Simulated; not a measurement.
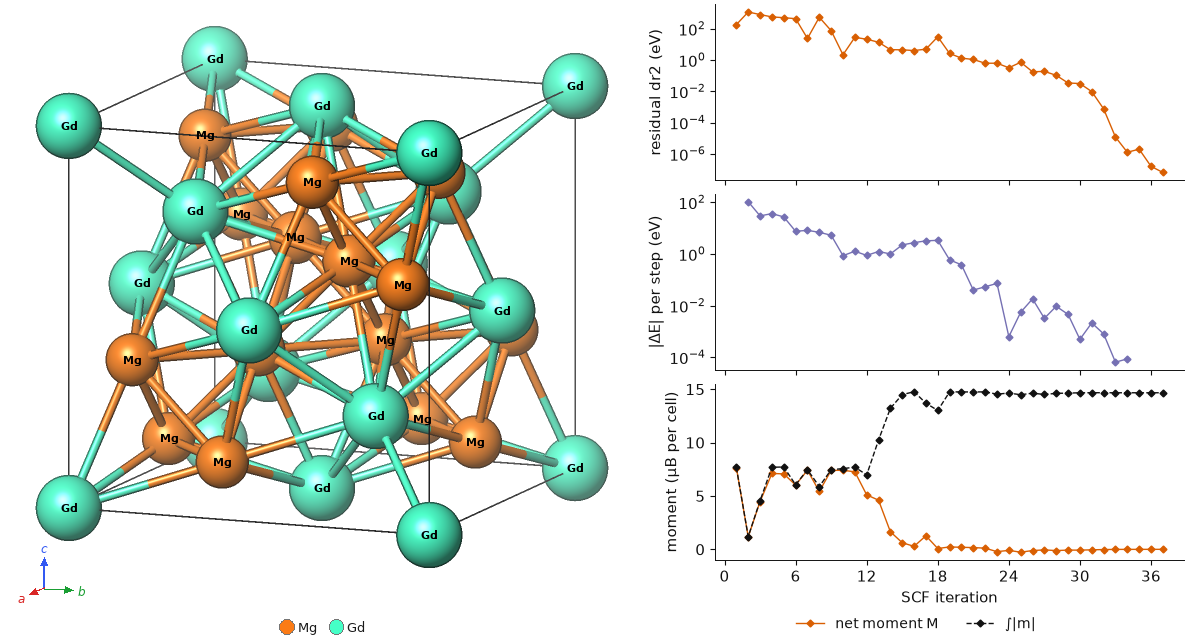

Beside the plot: the structure in its conventional cell.

The plot shows the SCF iterations of a calculation: density residual dr2, step-to-step change of the Harris–Foulkes energy, magnetic moments. Energy differences below 3 × 10⁻⁶ eV aren't drawn. dr2 is the charge part; the magnetisation has a residual of its own.

- system: GdMg2 (Fd-3m, 6 atoms in the cell)
- method: DFT, PBEsol, PAW, plane waves, scalar-relativistic; cutoff 420 eV, 5×5×5 k-mesh, Fermi–Dirac smearing of 0.05 eV, collinear spins
Setting under test: a moment on one site alone, no search for lower states.

**Was self-consistency reached?**

It converged, after 37 iterations. The residual falls unevenly and jumps up by a factor of two or more 5 times on the way down, most sharply at step 8 (by a factor of about 25). The program keeps the magnetisation out of the quasi-Newton mixer until iteration 16 and then restarts the mixer with it. From the first spectrum the program read the system as a metal and chose the Kerker preconditioner.

**What is the residual at the start and at the end?**

It starts near 200 and ends near 6 × 10⁻⁸ eV.

**How do the moments develop?**

The net moment goes from 7.6 to 0.0 μB per cell. ∫|m| ends at 14.7 μB, so the local moments cancel.

Run time: the run behind this (6 atoms in its input) took 18 s of wall time on 2 threads (processor not recorded). The program was a development build.
